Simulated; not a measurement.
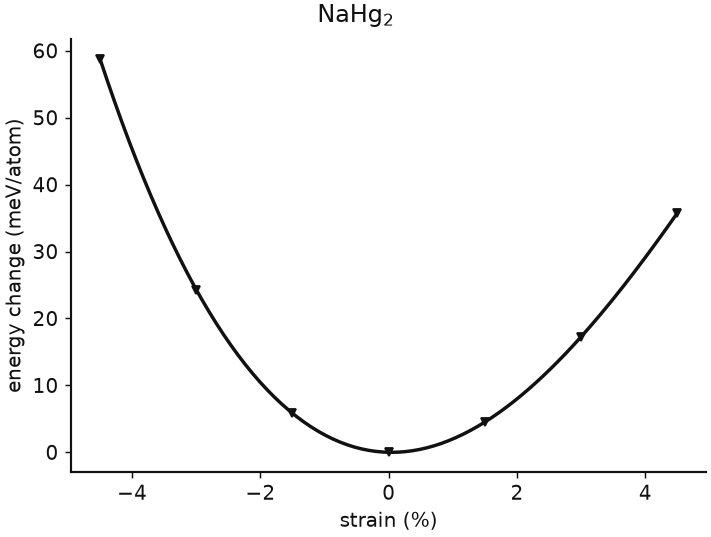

Computed with an electronic-structure code: energy, stress and cell of a relaxed crystal along a series of strains, atoms and what the cell freedom names relaxed within the symmetry; plane waves with PAW datasets, Γ-centred k mesh; energies extrapolated to zero smearing. Level: PBEsol, no spin polarisation.

wave cutoff 420 eV; k mesh 12×12×16; occupations Gaussian; smearing width 0.1 eV; strain kind isotropic; cell freedom cell held, all vectors scaled.

Cell as given: a = 5.052 Å, b = 5.052 Å, c = 3.157 Å, α = 90.00°, β = 90.00°, γ = 120.00°; 3 atoms.

Figure. Energy change against strain for NaHg₂, space group P6/mmm (No. 191).

The energy rises on both sides of the starting structure, which is therefore the lowest of these points. The energy change is 58.79 meV/atom at strain −4.5 % and 35.77 meV/atom at 4.5 %; the lowest computed point is at strain 0.0 % (0.00 meV/atom). The solid is metallic at every point.

Limits of the calculation: given cell holds a small stress on this mesh.

Input of one of the runs behind the figure:
```
crystal:
  lattice:
    - [5.0522355993, 0.0, 0.0]
    - [-2.5261177997, 4.3753643749, 0.0]
    - [0.0, 0.0, 3.1567360828]
  atoms:
    - { symbol: Na, position: [0.0, 0.0, 0.0] }
    - { symbol: Hg, position: [0.3333333333, 0.6666666667, 0.5] }
    - { symbol: Hg, position: [0.6666666667, 0.3333333333, 0.5] }
basis:
  ecutwfc: 420
kpoints:
  mp_grid: { grid: [12, 12, 16] }
hamiltonian:
  xc: pbesol
scf:
  occupations: { method: gaussian, width: 0.1 }
output:
  forces: true
  stress: true
  eigenvalues: true
```

Run as:
```bash
dft run input.yaml --threads 1 --pin off --max-ram 2560MiB --backend cpu --events-out ev --progress --plain --runs-dir out
```

Timing: 7 timed runs behind this (PBEsol single point; inputs of 3 atoms) took 16 to 27 s of wall time each (median 19 s), on one thread of Arm Neoverse V1. The hosts were shared with other jobs. The program was a development build.
